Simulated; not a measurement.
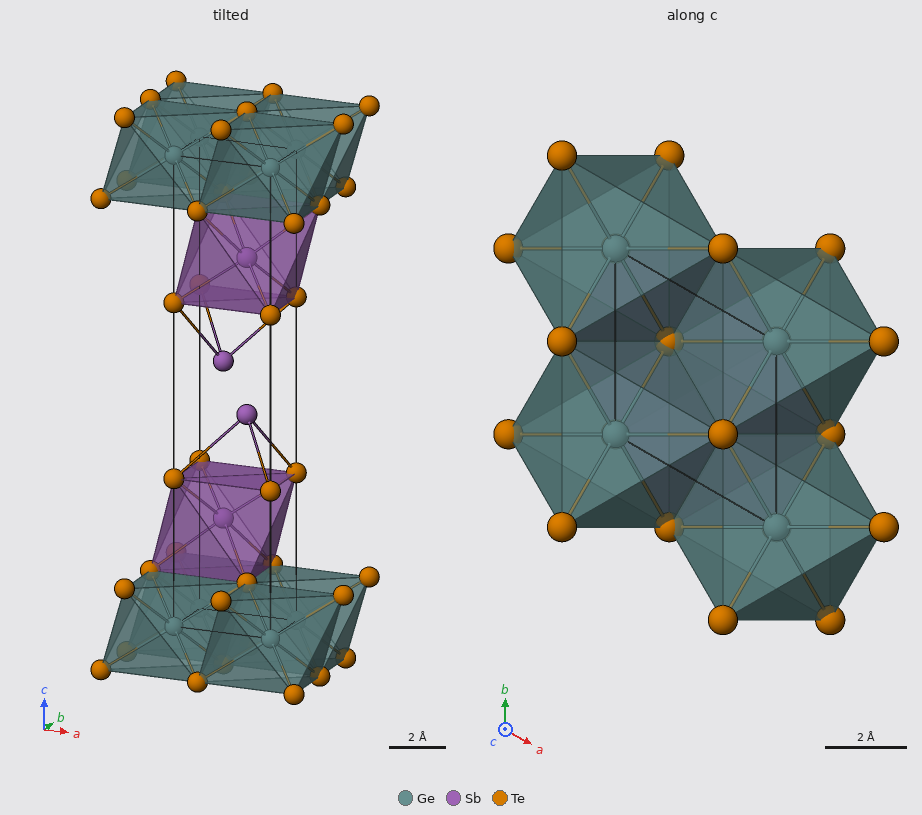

Drawn in the polyhedral manner and seen slightly off an axis and along the c axis. The outline marks the conventional unit cell. Some neighbours outside the box are added. Cell: a = 4.608 Å, b = 4.608 Å, c = 17.007 Å, α = 90.00°, β = 90.00°, γ = 120.00°.

In words:

This is GeSb4Te4. The lattice is primitive hexagonal and the space group P-3m1 (No. 164). The cell holds 9 atoms (1 Ge, 4 Sb, 4 Te), Z = 1.

Starting structure: a structure listed in the Materials Project. The cell was then strained or its atoms displaced on purpose. It was run through an electronic-structure code as a DFT input.

At this level of theory the run's own cell isn't at rest (stretched, at -6 GPa), so its distances can differ from those at equilibrium, the more so the softer the solid.

Cost: the PBEsol single point behind this (9 atoms in its input) took 51 s of wall time on 2 threads of Arm Neoverse V1, with a peak memory of 1.4 GiB. The host was shared, and the program was a development build.
